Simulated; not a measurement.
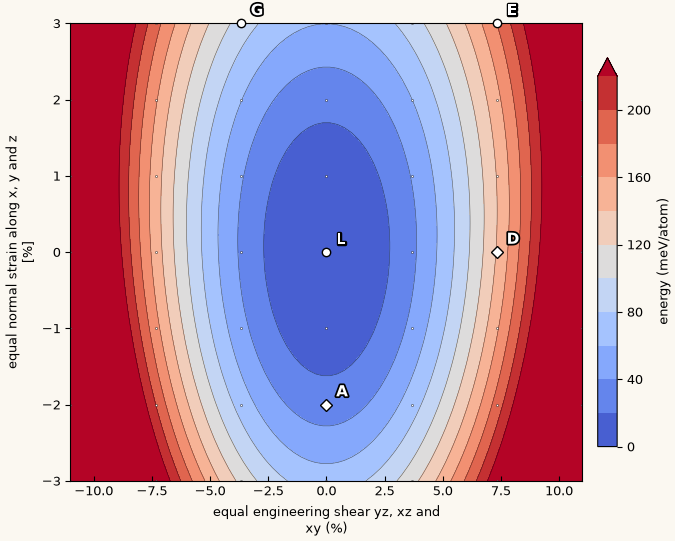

C (P6_3/mmc, No. 194; 12 atoms in the cell). 
- The energy is mapped over two homogeneous strains (x along [1 0 0], y along [1 2 0], z along [0 0 1] of the conventional cell).
- Coordinates scanned: (1) equal engineering shear yz, xz and xy; (2) equal normal strain along x, y and z.
- Nothing is relaxed (fractional coordinates fixed).
- The scan uses a 7 × 7 grid.
- Points are written as (first, second).
- Energies are in meV/atom, from the lowest grid point.
- Computed with an electronic-structure code, DFT LDA, scalar-relativistic, plane waves, PAW. Settings: cutoff 520 eV, k-mesh 12×12×2 in the order of the run's cell vectors, gaussian smearing 0.05 eV, no spin polarisation.

Drawn: filled contours, dots at the grid points, one colour for all values above the top of the scale, lettered points. Between grid points the surface is interpolated.

### Is L the lowest point of the computed grid?

Yes. L, at (0.0 %, 0 %), has the lowest energy of the grid.

### Which space group has the cell at each letter?

A: P6_3/mmc; D: P-1; E: P-1; G: P-1; L: P6_3/mmc.

PAW datasets: the set soft_1.

Run time: the run behind this (12 atoms in its input) needed 18 min (wall time) on 2 threads of Arm Neoverse N1. Command: `dft run input.yaml --threads 2 --pin off --max-ram 4096MiB --backend cpu --events-out ev --progress --plain --runs-dir out`. The host was shared, so the time is rough. The program was a development build.
